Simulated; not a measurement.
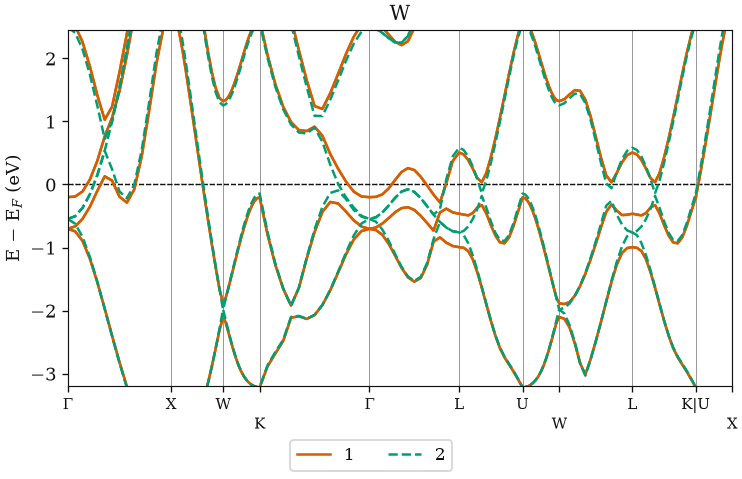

Band structures of fcc W, space group Fm-3m (No. 225), 1 atom in the primitive cell (cubic a = 4.060 Å), by two methods on the same cell. Each is counted from its own Fermi level.

Which curve is which? The methods: PBE+SOC, PBE.

Answer. 1 is PBE+SOC; 2 is PBE. PBE+SOC gives a metal and PBE gives a metal. Spin-orbit coupling splits levels that are degenerate without it.

Settings. PBE+SOC: built-in PAW, spin-orbit coupling, no magnetisation, 8×8×8 k mesh, 420 eV cutoff, Fermi-Dirac smearing of 0.05 eV. PBE: built-in PAW, no spin polarisation, no spin-orbit coupling, 11×11×11 k mesh, 420 eV cutoff, Fermi-Dirac smearing of 0.05 eV.

Bands are joined in order of energy. The cell is at −5 GPa in PBE and −4 GPa in PBE+SOC. This isn't the form of W at room conditions, which is bcc.

Wall-clock times: PBE band structure, 1 s; PBE band structure with spin-orbit coupling, 3.6 s. They ran on 2 threads of Arm Neoverse V1. Each time covers all that its run computed. The hosts were shared with other jobs. The program was a development build.
